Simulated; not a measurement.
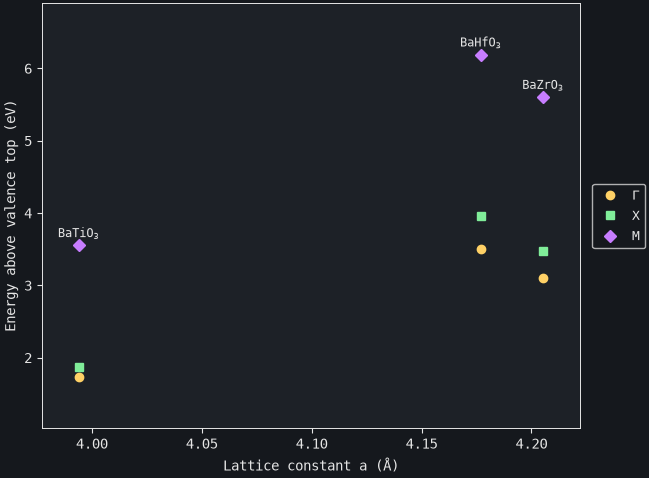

Lowest conduction level at each named k point, counted from the valence-band top at R, for three cubic perovskite-type crystals against the lattice constant, each in a cell relaxed with r2SCAN. All by the program with LDA, without spin-orbit coupling, no moments; potentials: built-in PAW set.

Q: How does the value at Γ change from Ti to Hf?

A: BaTiO₃ 1.74, BaZrO₃ 3.11 and BaHfO₃ 3.50 eV: it rises at each step to the heavier element.

```
compound  a (Å)  k mesh  Γ (eV)  X (eV)  M (eV)
  BaTiO₃  3.994   6×6×6    1.74    1.87    3.55
  BaHfO₃  4.177   6×6×6    3.50    3.95    6.19
  BaZrO₃  4.205   6×6×6    3.11    3.47    5.60
```

The PAW data sets were made with another functional. LDA, GGA and most meta-GGA functionals understate gaps. BaTiO₃: BaTiO3 is cubic only at high temperature; at room temperature it is distorted. BaHfO₃: spin-orbit coupling is left out, which matters for Hf. BaHfO₃: the cell comes from a database of computed structures, and whether it is the stable form of this composition wasn't checked.

Run times: 3 timed runs behind this (LDA single point; inputs of 5 atoms) took 1.4 to 2 s of wall time each, on 2 threads of AMD EPYC 7R13 (Zen 3). The hosts were shared with other jobs. The program was a development build.
